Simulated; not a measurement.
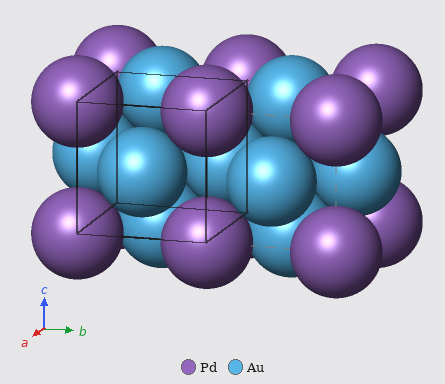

The crystal in a space-filling representation, seen slightly off an axis. Solid lines give the conventional unit cell, repeated here 1×2×1 times. Cell: a = 4.071 Å, b = 4.071 Å, c = 4.071 Å, α = 90.00°, β = 90.00°, γ = 90.00°.

What is this?

- Formula: PdAu3.
- Space group Pm-3m (No. 221), lattice primitive cubic.
- It adopts the structure known as Cu₃Au (L1₂) type.
- The cell holds 4 atoms (1 Pd, 3 Au), Z = 1.
- The neighbours of Pd are twelve Au in a cuboctahedral arrangement at about 2.9 Å. The coordination shell of Au holds eight Au and four Pd in a cuboctahedral arrangement (about 2.9 Å to Au, 2.9 Å to Pd).

The cell started as a structure listed in the Materials Project. Earlier steps of the study may have refined or changed the cell and positions. It was set up as input for a calculation with the program.

The PBE single point behind this (4 atoms in its input) lasted 0.04 s of wall time on 2 threads (processor not recorded). The program was a development build.
